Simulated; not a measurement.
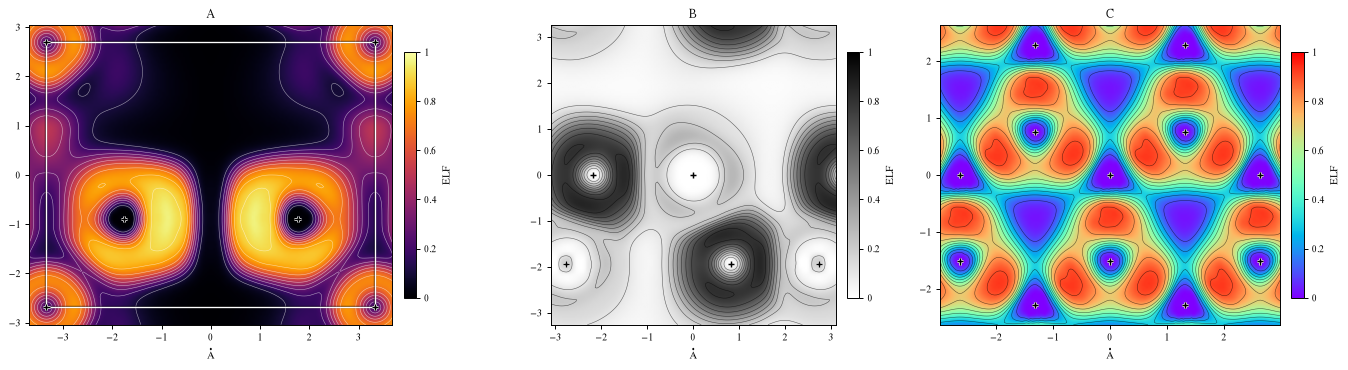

The electron localisation function of 3 systems, each on a plane through atoms (crosses mark nuclei in the plane).

All numbers below come from an electronic-structure code, DFT, r2SCAN, plane waves, PAW.

System 1: MoS₂, the (110) plane of the conventional cell. Space group P-6m2; a structure from a database of computed crystals, not necessarily the ambient phase; started from the database structure prototype, which need not be the ambient phase; changed on purpose from its base cell (hydrostatic strain -2.0%); computed pressure about 6 GPa in this cell; computed without spin polarisation.

System 2: InGaN₂, the (110) plane of the conventional cell. Space group P3m1; a structure from a database of computed crystals, not necessarily the ambient phase; started from the database structure prototype, which need not be the ambient phase.

```
CELL_PARAMETERS angstrom
3.35939 0.00000 0.00000
-1.67969 2.90931 0.00000
0.00000 0.00000 5.50482
ATOMIC_POSITIONS crystal
In 0.00000 0.00000 0.99763
Ga 0.66667 0.33333 0.49548
N 0.66667 0.33333 0.14620
N 0.00000 0.00000 0.60229
```

System 3: BN, the (010) plane of the conventional cell. Space group Fmm2; a structure from a database of computed crystals, not necessarily the ambient phase; started from the database structure prototype, which need not be the ambient phase; changed on purpose from its base cell (hydrostatic strain +5.4%); computed pressure about −29 GPa in this cell.

```
B N
1.0
     2.63602    0.00000    0.00000
     0.00000    6.93871    0.00000
     0.00000    0.00000    4.55846
B N
4 4
Direct
  0.00000 0.00000 0.00011
  0.50000 0.50000 0.00011
  0.50000 0.00000 0.50011
  0.00000 0.50000 0.50011
  0.50000 0.00000 0.16659
  0.00000 0.50000 0.16659
  0.00000 0.00000 0.66659
  0.50000 0.50000 0.66659
```

Match each panel to its system.

Panel A is system 1, MoS₂: the plane holds Mo and S. Mo–S (2.39 Å): the ELF peaks at about 0.85 in the valence shell of S, 0.8 Å from its nucleus, and is about 0.45 at the midpoint. Panel B is system 2, InGaN₂: the plane holds In, Ga and N. Ga–N (1.92 Å): the ELF peaks at about 0.85 in the valence shell of N, 0.6 Å from its nucleus, and is about 0.50 at the midpoint. Panel C is system 3, BN: the plane holds B and N. B–N (1.52 Å): the ELF peaks at about 0.90 between the atoms: a shared but strongly polarised pair.

Cost: 3 timed runs behind this (r2SCAN single point; inputs of 2 to 4 atoms) needed 4 to 12 s of wall time each, on 4 threads of Arm Neoverse V1 or Arm Neoverse V2. Launch command: `dft run input.yaml --threads 4 --pin off --max-ram 4608MiB --backend cpu --events-out ev --progress --plain --runs-dir out`. The hosts were shared, so the times are rough. The program was a development build.
